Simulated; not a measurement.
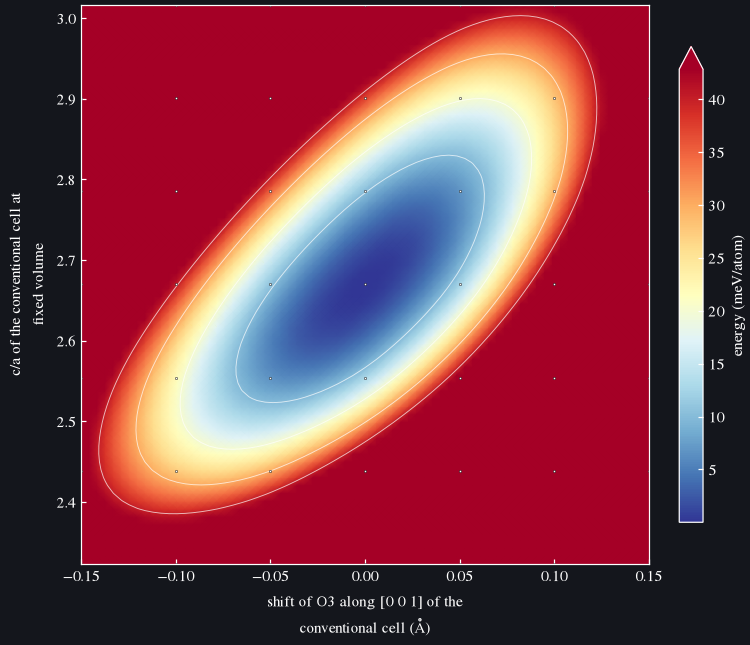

ZrO₂ (I4_1/amd, No. 141; 6 atoms in the cell). The energy is mapped over a free internal coordinate and the cell. First axis: shift of O3 along [0 0 1] of the conventional cell, Cartesian (0 0 1), its symmetry partners moved as symmetry demands (measured in the relaxed cell). Second axis: c/a of the conventional cell at fixed volume. Nothing is relaxed (all other coordinates fixed). The grid has 7 × 7 points. Points are written as (first, second). Energies are in meV/atom, from the lowest grid point. The calculation used DFT PBE, scalar-relativistic, plane waves, PAW. Settings: cutoff 520 eV, k-mesh 8×8×8, gaussian smearing 0.05 eV, no spin polarisation.

In the figure: a smooth colour map with a few white contour lines, dots at the grid points, one colour for all values above the top of the scale. Between grid points the surface is interpolated.

Estimate the position of the minimum and the force constants in these coordinates.

Answer. The interpolated minimum is at the first coordinate ≈ 0.000 Å, the second coordinate ≈ 2.670. The curvatures there are about 56 eV/Å² and 10 eV, with a cross term of about −17 eV/Å (per cell of 6 atoms). Round the minimum the valley is strongly tilted: raising the first coordinate shifts the best value of the second coordinate upwards (coupling k₁₂/√(k₁₁k₂₂) about −0.7).

Time and hardware: the run behind this (6 atoms in its input) needed 14 min (wall time) on 2 threads of Intel Xeon at 2.5 GHz (Skylake/Cascade Lake). Command: `dft run input.yaml --threads 2 --pin off --max-ram 4096MiB --backend cpu --events-out ev --progress --plain --runs-dir out`. The host was shared with other jobs. The program was a development build.
